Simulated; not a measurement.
System: Be$_{2}$S.

The calculation's input:

```
crystal:
  lattice:
    - [0.0, 2.6640268767, 2.6640268767]
    - [2.6640268767, 0.0, 2.6640268767]
    - [2.6640268767, 2.6640268767, 0.0]
  atoms:
    - { symbol: Be, position: [0.75, 0.75, 0.75] }
    - { symbol: Be, position: [0.25, 0.25, 0.25] }
    - { symbol: S, position: [0.0, 0.0, 0.0] }
basis:
  ecutwfc: 420
kpoints:
  mp_grid: { grid: [14, 14, 14] }
hamiltonian:
  xc: pbe
scf:
  occupations: { method: gaussian, width: 0.1 }
output:
  forces: true
  stress: true
  eigenvalues: true
  write_density: true
  write_potential: true
  elf: true
  volumetric_format: npy
relax:
  adjacent_minimum: "off"
  f_tol: 0.01
  max_steps: 60
  cell: { stress_tol: 0.1 }
```

Launched as:

```sh
dft run input.yaml --threads 1 --pin off --max-ram 1331MiB --backend cpu --events-out ev --progress --plain --runs-dir out
```

Below, planes, directions and counts refer to the conventional cell (a = 5.34 Å, b = 5.34 Å, c = 5.34 Å, α = 90.00°, β = 90.00°, γ = 90.00°).

The fields are those of the run's last geometry, not of the input's.

Space group Fm-3m; a cell that goes back to a database of computed crystals (as listed there, or changed since), not necessarily the ambient phase.

The calculation used an electronic-structure code, DFT PBE, scalar-relativistic, plane waves, PAW.

### What can the converged valence pseudo-density and electron localisation function tell about the bonding?

Be–S (2.31 Å): the density is about 0.42 e/Å³ at the midpoint; the ELF peaks at about 0.85 in the valence shell of S, 0.8 Å from its nucleus, and is about 0.70 at the midpoint.

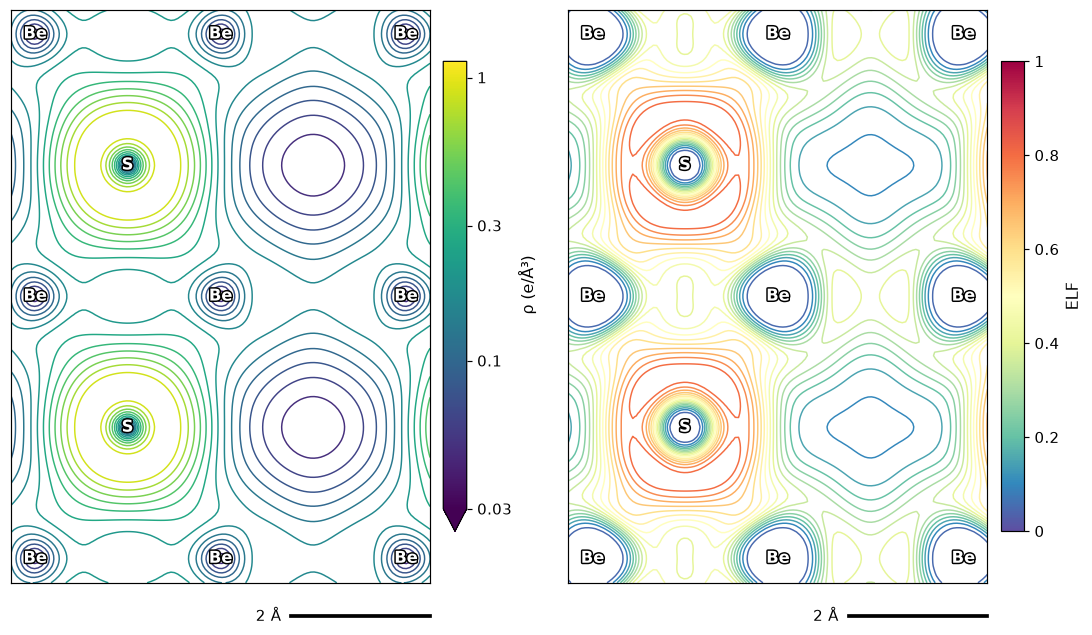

Computed valence pseudo-density and electron localisation function on the (101) plane of the conventional cell, in this order. 

Time and hardware: the PBE cell relaxation behind this (3 atoms in its input) took 18 s of wall time on one thread (processor not recorded). The program was a development build.
